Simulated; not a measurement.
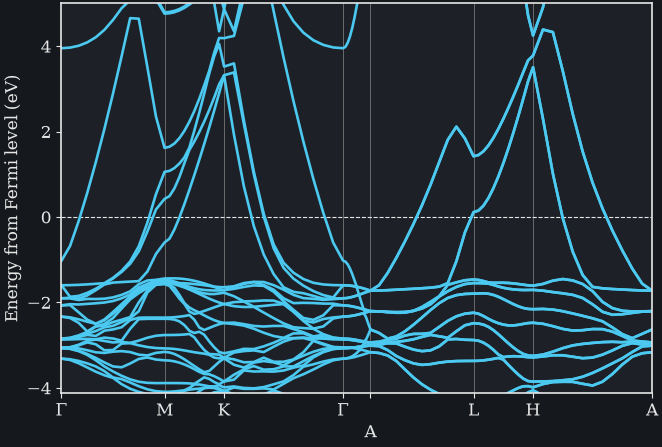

Band structure of Cu, space group P6_3/mmc (No. 194), 4 atoms in the cell (a = 2.531 Å, c = 8.262 Å (hexagonal axes)). LDA, all-electron LAPW, no spin polarisation, no spin-orbit coupling, 12×12×4 k mesh, Fermi-Dirac smearing of 0.05 eV. Energies are counted from the Fermi level. The path runs straight from each named point to the next.

A metal: 4 bands cross the Fermi level along this path. At H the nearest levels lie 1.61 eV below and 3.51 eV above the Fermi level.

The cell is at −8 GPa in this functional. This isn't the form of Cu at room conditions, which is fcc. Bands are joined in order of energy, so crossings between the computed points show as kinks or gaps.

Timing: the LDA band structure behind this (4 atoms in its input) needed 29 s of wall time on 2 threads of Arm Neoverse V2, with a peak memory of 0.52 GiB. The host was shared with other jobs. The program was a development build.
